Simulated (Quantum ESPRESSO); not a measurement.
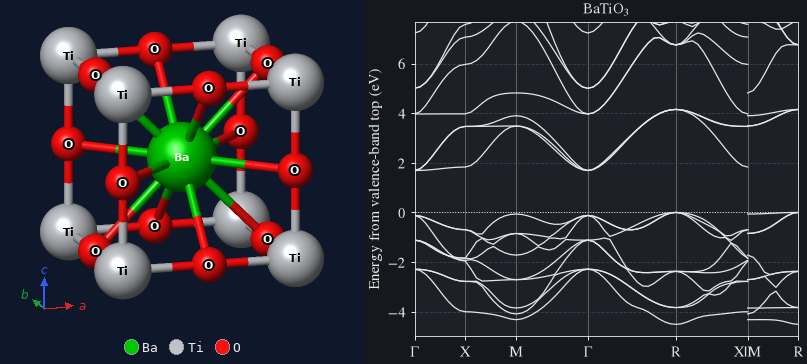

Band structure of cubic perovskite-type BaTiO3, space group Pm-3m, 5 atoms in the cell (cubic a = 4.006 Å), beside the structure. Computed with Quantum ESPRESSO: LDA, GBRV 1.5 LDA, no spin polarisation, no spin-orbit coupling, 4×4×4 k mesh, 612 eV cutoff. Energies are counted from the top of the valence band.

The bands leave a gap. The gap along this path is 1.69 eV and indirect, from the valence-band top at R to the conduction-band bottom at Γ; the smallest direct gap is 1.81 eV, at Γ. At M the top valence band lies only 0.07 eV lower. Three bands meet at the valence-band top at R: it is triply degenerate (spin aside). The top valence band spans 0.9 eV and the lowest conduction band 2.5 eV. The direct gaps are 1.81 eV at Γ, 2.52 eV at X and 3.55 eV at M.

LDA, GGA and most meta-GGA functionals understate gaps. The cell is at −8 GPa in this functional. BaTiO3 is cubic only at high temperature; at room temperature it is distorted.

The Quantum ESPRESSO run behind this (5 atoms in its input) took 5.1 min of wall time on one thread of Arm Neoverse V2. The host was shared with other jobs. Quantum ESPRESSO was version 7.5.
